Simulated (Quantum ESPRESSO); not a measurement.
Single-point calculation of AlN

The run: single-point calculation of AlN (P6₃mc, 4 atoms in the cell). Method and program: Kohn-Sham DFT of a periodic cell, PBE, SG15 PBE 1.2, no spin polarisation (Quantum ESPRESSO 7.5).

The structure derives from an entry of the Crystallography Open Database.

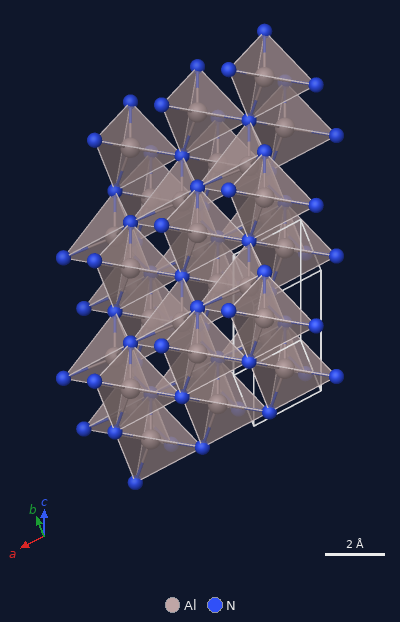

The structure as given in the input (polyhedral view of the cell of the calculation, repeated 3 × 2 × 2, seen at an oblique angle; polyhedra are completed across the faces of the cell).

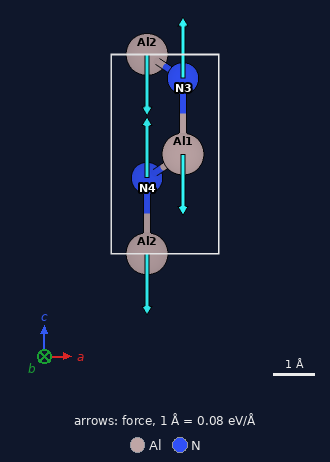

Forces on the atoms as teal arrows (ball-and-stick view of the cell of the calculation, along the b axis; atoms are numbered from 1 in the order of the input). The largest act on Al1, Al2 (0.12 eV/Å); N3, N4 (0.12 eV/Å). The geometry is not a stationary point of this energy.

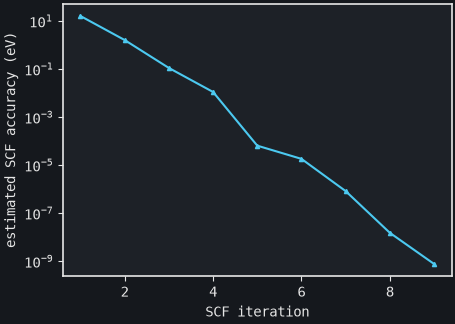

Convergence of the self-consistent field: estimated SCF accuracy against the iteration. The field takes 9 iterations in all.

The input that produced these results follows, with the program's output.

## The input
```
&CONTROL
  calculation = 'scf'
  prefix = 'pwscf'
  outdir = './tmp'
  pseudo_dir = './pseudo'
  tprnfor = .true.
  tstress = .true.
  disk_io = 'nowf'
/
&SYSTEM
  ibrav = 0
  nat = 4
  ntyp = 2
  ecutwfc = 75
  nbnd = 24
  occupations = 'smearing'
  smearing = 'fd'
  degauss = 0.00367493
/
&ELECTRONS
  conv_thr = 8d-10
  electron_maxstep = 120
  mixing_beta = 0.5
/
ATOMIC_SPECIES
Al    26.9815 Al_ONCV_PBE-1.2.upf
N     14.0070 N_ONCV_PBE-1.2.upf
CELL_PARAMETERS angstrom
   3.1130000000    0.0000000000    0.0000000000
  -1.5565000000    2.6959370820    0.0000000000
   0.0000000000    0.0000000000    4.9810000000
ATOMIC_POSITIONS crystal
Al     0.6666666667    0.3333333333    0.5000000000
Al     0.3333333333    0.6666666667    0.0000000000
N      0.6666666667    0.3333333333    0.8800000000
N      0.3333333333    0.6666666667    0.3800000000
K_POINTS automatic
6 6 4 0 0 0
```

Run as:
```bash
OMP_NUM_THREADS=1 mpirun -n 2 pw.x -nk 2 -in pw.in > pw.out
```

## What the program printed
```
This program is part of the open-source Quantum ESPRESSO suite
     for quantum simulation of materials; please cite
         "P. Giannozzi et al., J. Phys.:Condens. Matter 21 395502 (2009);
         "P. Giannozzi et al., J. Phys.:Condens. Matter 29 465901 (2017);
         "P. Giannozzi et al., J. Chem. Phys. 152 154105 (2020);
          URL
     in publications or presentations arising from this work. More details at

     Message from routine setup:
     using ibrav=0 with symmetry is DISCOURAGED, use correct ibrav instead

     K-points division:     npool     =       2
     Subspace diagonalization in iterative solution of the eigenvalue problem:
     a serial algorithm will be used

     G-vector sticks info
     --------------------
     sticks:   dense  smooth     PW     G-vecs:    dense   smooth      PW
     Sum         721     721    211                24771    24771    4031

     Using Slab Decomposition

     bravais-lattice index     =            0
     lattice parameter (alat)  =       5.8827  a.u.
     unit-cell volume          =     282.0993 (a.u.)^3
     number of atoms/cell      =            4
     number of atomic types    =            2
     number of electrons       =        32.00
     number of Kohn-Sham states=           24
     kinetic-energy cutoff     =      75.0000  Ry
     charge density cutoff     =     300.0000  Ry
     scf convergence threshold =      8.0E-10
     mixing beta               =       0.5000
     number of iterations used =            8  plain     mixing
     Exchange-correlation= PBE
                           (   1   4   3   4   0   0   0)

     celldm(1)=   5.882717  celldm(2)=   0.000000  celldm(3)=   0.000000
     celldm(4)=   0.000000  celldm(5)=   0.000000  celldm(6)=   0.000000

     crystal axes: (cart. coord. in units of alat)
               a(1) = (   1.000000   0.000000   0.000000 )
               a(2) = (  -0.500000   0.866025   0.000000 )
               a(3) = (   0.000000   0.000000   1.600064 )

     reciprocal axes: (cart. coord. in units 2 pi/alat)
               b(1) = (  1.000000  0.577350 -0.000000 )
               b(2) = (  0.000000  1.154701  0.000000 )
               b(3) = (  0.000000 -0.000000  0.624975 )

     PseudoPot. # 1 for Al read from file:
     Al_ONCV_PBE-1.2.upf
     Pseudo is Norm-conserving, Zval = 11.0
     Generated using ONCVPSP code by D. R. Hamann
     Using radial grid of  602 points,  4 beta functions with:
                l(1) =   0
                l(2) =   0
                l(3) =   1
                l(4) =   1

     PseudoPot. # 2 for N  read from file:
     N_ONCV_PBE-1.2.upf
     Pseudo is Norm-conserving, Zval =  5.0
     Generated using ONCVPSP code by D. R. Hamann
     Using radial grid of  602 points,  4 beta functions with:
                l(1) =   0
                l(2) =   0
                l(3) =   1
                l(4) =   1

     atomic species   valence    mass     pseudopotential
     Al               11.00    26.98150     Al( 1.00)
     N                 5.00    14.00700     N ( 1.00)

     12 Sym. Ops. (no inversion) found ( 6 have fractional translation)

   Cartesian axes

     site n.     atom                  positions (alat units)
         1        Al     tau(   1) = (   0.5000000   0.2886751   0.8000321  )
         2        Al     tau(   2) = (  -0.0000000   0.5773503   0.0000000  )
         3        N      tau(   3) = (   0.5000000   0.2886751   1.4080565  )
         4        N      tau(   4) = (  -0.0000000   0.5773503   0.6080244  )

     number of k points=    21  Fermi-Dirac smearing, width (Ry)=  0.0037
                       cart. coord. in units 2pi/alat
        k(    1) = (   0.0000000   0.0000000   0.0000000), wk =   0.0138889
        k(    2) = (   0.0000000   0.0000000   0.1562437), wk =   0.0277778
        k(    3) = (   0.0000000   0.0000000  -0.3124875), wk =   0.0138889
        k(    4) = (   0.0000000   0.1924501   0.0000000), wk =   0.0833333
        k(    5) = (   0.0000000   0.1924501   0.1562437), wk =   0.1666667
        k(    6) = (   0.0000000   0.1924501  -0.3124875), wk =   0.0833333
        k(    7) = (   0.0000000   0.3849002   0.0000000), wk =   0.0833333
        k(    8) = (   0.0000000   0.3849002   0.1562437), wk =   0.1666667
        k(    9) = (   0.0000000   0.3849002  -0.3124875), wk =   0.0833333
        k(   10) = (   0.0000000  -0.5773503   0.0000000), wk =   0.0416667
        k(   11) = (   0.0000000  -0.5773503   0.1562437), wk =   0.0833333
        k(   12) = (   0.0000000  -0.5773503  -0.3124875), wk =   0.0416667
        k(   13) = (   0.1666667   0.2886751   0.0000000), wk =   0.0833333
        k(   14) = (   0.1666667   0.2886751   0.1562437), wk =   0.1666667
        k(   15) = (   0.1666667   0.2886751  -0.3124875), wk =   0.0833333
        k(   16) = (   0.1666667   0.4811252   0.0000000), wk =   0.1666667
        k(   17) = (   0.1666667   0.4811252   0.1562437), wk =   0.3333333
        k(   18) = (   0.1666667   0.4811252  -0.3124875), wk =   0.1666667
        k(   19) = (   0.3333333   0.5773503   0.0000000), wk =   0.0277778
        k(   20) = (   0.3333333   0.5773503   0.1562437), wk =   0.0555556
        k(   21) = (   0.3333333   0.5773503  -0.3124875), wk =   0.0277778

     Dense  grid:    24771 G-vectors     FFT dimensions: (  36,  36,  54)

     Initial potential from superposition of free atoms

     starting charge      31.8318, renormalised to      32.0000
     Starting wfcs are random

     Self-consistent Calculation

     iteration #  1     ecut=    75.00 Ry     beta= 0.50
     Davidson diagonalization with overlap
     ethr =  1.00E-02,  avg # of iterations =  8.5

     total energy              =    -316.71485219 Ry
     estimated scf accuracy    <       1.14732279 Ry

     iteration #  2     ecut=    75.00 Ry     beta= 0.50
     Davidson diagonalization with overlap
     ethr =  3.59E-03,  avg # of iterations =  2.0

     total energy              =    -317.02520939 Ry
     estimated scf accuracy    <       0.11527679 Ry

     iteration #  3     ecut=    75.00 Ry     beta= 0.50
     Davidson diagonalization with overlap
     ethr =  3.60E-04,  avg # of iterations =  2.0

     total energy              =    -317.04196250 Ry
     estimated scf accuracy    <       0.00775834 Ry

     iteration #  4     ecut=    75.00 Ry     beta= 0.50
     Davidson diagonalization with overlap
     ethr =  2.42E-05,  avg # of iterations =  4.0

     total energy              =    -317.04234550 Ry
     estimated scf accuracy    <       0.00080550 Ry

     iteration #  5     ecut=    75.00 Ry     beta= 0.50
     Davidson diagonalization with overlap
     ethr =  2.52E-06,  avg # of iterations =  3.3

     total energy              =    -317.04250112 Ry
     estimated scf accuracy    <       0.00000469 Ry

     iteration #  6     ecut=    75.00 Ry     beta= 0.50
     Davidson diagonalization with overlap
     ethr =  1.46E-08,  avg # of iterations =  2.4

     total energy              =    -317.04250225 Ry
     estimated scf accuracy    <       0.00000135 Ry

     iteration #  7     ecut=    75.00 Ry     beta= 0.50
     Davidson diagonalization with overlap
     ethr =  4.20E-09,  avg # of iterations =  2.0

     total energy              =    -317.04250239 Ry
     estimated scf accuracy    <       0.00000006 Ry

     iteration #  8     ecut=    75.00 Ry     beta= 0.50
     Davidson diagonalization with overlap
     ethr =  1.78E-10,  avg # of iterations =  2.0

     total energy              =    -317.04250240 Ry
     estimated scf accuracy    <          1.1E-09 Ry

     iteration #  9     ecut=    75.00 Ry     beta= 0.50
     Davidson diagonalization with overlap
     ethr =  3.53E-12,  avg # of iterations =  2.0

     End of self-consistent calculation

          k = 0.0000 0.0000 0.0000 (  3091 PWs)   bands (ev):

   -91.1228 -91.1219 -52.6612 -52.6503 -52.6409 -52.6409 -52.6390 -52.6390
    -5.6556  -3.4951   3.5033   8.6477   8.6477   9.3045   9.3045   9.4809
    13.7127  16.1662  20.0755  20.6843  20.6843  22.6577  22.6824  22.6825

          k = 0.0000 0.0000 0.1562 (  3068 PWs)   bands (ev):

   -91.1227 -91.1220 -52.6597 -52.6519 -52.6407 -52.6407 -52.6393 -52.6393
    -5.4174  -3.9314   4.3035   8.2862   8.7392   8.7392   9.2037   9.2037
    14.6595  16.2777  19.7535  20.6516  20.6516  21.2341  21.9330  21.9330

          k = 0.0000 0.0000-0.3125 (  3098 PWs)   bands (ev):

   -91.1224 -91.1224 -52.6558 -52.6558 -52.6400 -52.6400 -52.6400 -52.6400
    -4.7629  -4.7629   6.1684   6.1684   8.9667   8.9667   8.9667   8.9667
    15.9515  15.9515  19.8277  19.8277  21.0010  21.0010  21.0010  21.0010

          k = 0.0000 0.1925 0.0000 (  3076 PWs)   bands (ev):

   -91.1226 -91.1218 -52.6604 -52.6508 -52.6427 -52.6415 -52.6409 -52.6394
    -5.3078  -3.3076   3.9184   7.2301   8.0177   8.2535   9.2231   9.3080
    14.9829  17.2261  18.6923  19.2933  21.6103  21.8774  21.9256  22.3618

          k = 0.0000 0.1925 0.1562 (  3087 PWs)   bands (ev):

   -91.1225 -91.1219 -52.6591 -52.6523 -52.6423 -52.6412 -52.6411 -52.6397
    -5.0812  -3.6979   4.5643   7.2456   7.6458   8.3807   8.9522   9.0640
    15.4141  17.2443  18.3961  19.3350  21.1676  21.4433  21.9841  22.3814

          k = 0.0000 0.1925-0.3125 (  3066 PWs)   bands (ev):

   -91.1222 -91.1222 -52.6558 -52.6558 -52.6416 -52.6416 -52.6405 -52.6405
    -4.4642  -4.4642   5.9851   5.9851   8.1842   8.1842   8.7066   8.7066
    16.4127  16.4127  18.8497  18.8497  21.2771  21.2771  21.7441  21.7441

          k = 0.0000 0.3849 0.0000 (  3098 PWs)   bands (ev):

   -91.1223 -91.1217 -52.6584 -52.6521 -52.6462 -52.6446 -52.6426 -52.6402
    -4.4101  -2.9757   5.0018   5.0720   6.1940   7.6600   8.6100   8.9611
    15.7456  16.2303  17.4667  19.8285  20.9173  21.3157  21.6204  23.9239

          k = 0.0000 0.3849 0.1562 (  3099 PWs)   bands (ev):

   -91.1222 -91.1218 -52.6578 -52.6534 -52.6457 -52.6445 -52.6423 -52.6405
    -4.2276  -3.2182   4.5073   5.4586   6.5022   7.8217   8.6918   8.7345
    15.1614  16.1329  18.2958  19.6503  20.7229  21.4682  21.8897  23.6652

          k = 0.0000 0.3849-0.3125 (  3108 PWs)   bands (ev):

   -91.1220 -91.1220 -52.6559 -52.6559 -52.6448 -52.6448 -52.6414 -52.6414
    -3.7526  -3.7526   4.7547   4.7547   7.9346   7.9346   8.2465   8.2465
    15.4297  15.4297  19.1069  19.1069  21.1435  21.1435  22.6834  22.6834

          k = 0.0000-0.5774 0.0000 (  3082 PWs)   bands (ev):

   -91.1220 -91.1217 -52.6569 -52.6533 -52.6479 -52.6465 -52.6432 -52.6405
    -3.6834  -2.9834   4.0618   5.3493   6.1451   7.4126   7.7084   8.8201
    15.3261  15.3378  17.6980  19.7977  20.4440  21.6783  22.3766  24.6965

          k = 0.0000-0.5774 0.1562 (  3092 PWs)   bands (ev):

   -91.1219 -91.1217 -52.6569 -52.6544 -52.6472 -52.6461 -52.6428 -52.6409
    -3.5703  -3.0696   3.8162   4.6597   6.9246   7.5846   8.2869   8.5703
    14.5896  15.4170  18.8767  18.9680  21.1334  21.1600  21.8212  24.3802

          k = 0.0000-0.5774-0.3125 (  3112 PWs)   bands (ev):

   -91.1218 -91.1218 -52.6561 -52.6561 -52.6462 -52.6462 -52.6419 -52.6419
    -3.3069  -3.3069   3.9066   3.9066   8.0401   8.0401   8.1265   8.1265
    14.8261  14.8261  18.8192  18.8192  21.2976  21.2976  22.7847  22.7847

          k = 0.1667 0.2887 0.0000 (  3080 PWs)   bands (ev):

   -91.1223 -91.1217 -52.6590 -52.6517 -52.6447 -52.6440 -52.6422 -52.6404
    -4.6788  -3.0408   4.7007   6.1296   6.1336   7.8093   8.6160   8.8872
    16.3318  16.9735  18.0834  18.6357  20.5373  21.1003  22.0616  23.5781

          k = 0.1667 0.2887 0.1562 (  3102 PWs)   bands (ev):

   -91.1223 -91.1218 -52.6581 -52.6531 -52.6443 -52.6438 -52.6420 -52.6407
    -4.4798  -3.3341   4.8089   5.9182   6.7818   7.5803   8.3746   8.9407
    16.0810  16.7577  18.4506  18.8046  20.7166  21.3749  21.7550  23.3539

          k = 0.1667 0.2887-0.3125 (  3088 PWs)   bands (ev):

   -91.1220 -91.1220 -52.6558 -52.6558 -52.6437 -52.6437 -52.6415 -52.6415
    -3.9521  -3.9521   5.2937   5.2937   7.6739   7.6739   8.2786   8.2786
    16.2290  16.2290  18.9832  18.9832  20.8244  20.8244  22.4717  22.4717

          k = 0.1667 0.4811 0.0000 (  3097 PWs)   bands (ev):

   -91.1220 -91.1217 -52.6569 -52.6533 -52.6470 -52.6458 -52.6438 -52.6415
    -3.7573  -2.9203   4.5538   5.5857   6.0029   6.7175   7.9519   8.0664
    15.2855  16.7349  18.2358  19.5422  20.2826  21.6113  22.0151  24.2410

          k = 0.1667 0.4811 0.1562 (  3099 PWs)   bands (ev):

   -91.1220 -91.1217 -52.6568 -52.6543 -52.6464 -52.6455 -52.6435 -52.6419
    -3.6310  -3.0345   4.3113   4.9540   6.4054   7.2499   7.6747   8.5573
    15.3390  16.5807  18.2500  19.2530  20.4243  21.2260  22.2366  24.1934

          k = 0.1667 0.4811-0.3125 (  3106 PWs)   bands (ev):

   -91.1218 -91.1218 -52.6560 -52.6560 -52.6455 -52.6455 -52.6427 -52.6427
    -3.3273  -3.3273   4.3506   4.3506   6.8807   6.8807   8.4947   8.4947
    15.7646  15.7646  18.8425  18.8425  20.7016  20.7016  22.9947  22.9947

          k = 0.3333 0.5774 0.0000 (  3102 PWs)   bands (ev):

   -91.1218 -91.1218 -52.6550 -52.6550 -52.6462 -52.6455 -52.6455 -52.6432
    -3.1483  -3.1483   4.6940   5.7209   5.7209   7.0649   7.1024   7.1024
    14.5682  17.8816  19.2002  19.2002  21.0476  21.0476  22.6484  24.1763

          k = 0.3333 0.5774 0.1562 (  3072 PWs)   bands (ev):

   -91.1217 -91.1217 -52.6555 -52.6555 -52.6458 -52.6450 -52.6450 -52.6436
    -3.1251  -3.1251   4.9472   5.0624   5.0624   6.5701   8.0094   8.0094
    15.4092  17.7348  18.1971  18.1971  21.2698  21.2698  22.6777  24.9451

          k = 0.3333 0.5774-0.3125 (  3096 PWs)   bands (ev):

   -91.1218 -91.1218 -52.6560 -52.6560 -52.6447 -52.6447 -52.6446 -52.6446
    -3.1014  -3.1014   4.6649   4.6649   5.6520   5.6520   8.6916   8.6916
    16.9383  16.9383  17.3736  17.3736  21.3952  21.3952  23.4238  23.4238

     the Fermi energy is    10.8116 ev

!    total energy              =    -317.04250240 Ry
     estimated scf accuracy    <          5.6E-11 Ry
     smearing contrib. (-TS)   =      -0.00000000 Ry
     internal energy E=F+TS    =    -317.04250240 Ry

     The total energy is F=E-TS. E is the sum of the following terms:
     one-electron contribution =    -170.30502031 Ry
     hartree contribution      =      78.34451287 Ry
     xc contribution           =     -41.96022284 Ry
     ewald contribution        =    -183.12177213 Ry

     convergence has been achieved in   9 iterations

     Forces acting on atoms (cartesian axes, Ry/au):

     atom    1 type  1   force =     0.00000000    0.00000000   -0.00481309
     atom    2 type  1   force =     0.00000000    0.00000000   -0.00481309
     atom    3 type  2   force =     0.00000000    0.00000000    0.00481309
     atom    4 type  2   force =     0.00000000    0.00000000    0.00481309

     Total force =     0.009626     Total SCF correction =     0.000002

     Computing stress (Cartesian axis) and pressure

          total   stress  (Ry/bohr**3)                   (kbar)     P=       27.31
   0.00014979  -0.00000000   0.00000000           22.03       -0.00        0.00
   0.00000000   0.00014979   0.00000000            0.00       22.03        0.00
   0.00000000   0.00000000   0.00025728            0.00        0.00       37.85

=------------------------------------------------------------------------------=
   JOB DONE.
=------------------------------------------------------------------------------=
```

## Key numbers

| quantity | value |
| --- | --- |
| outcome | converged |
| space group (tolerance 0.01 Å) | P6₃mc (186) |
| electrons treated | 32 |
| free energy | −4313.5830 eV |
| Fermi energy | 10.812 eV |
| gap on the k-point mesh | 4.23 eV |
| pressure | 2.73 GPa |
| largest force (length of the vector) | 0.124 eV/Å |
| hardware | 2 threads of INTEL XEON PLATINUM @ 2.30GHz (Emerald Rapids), 24 GiB of memory available, shared host |
| wall time | 6.7 s (CPU time 13 s) |
| peak memory | 0.16 GiB |
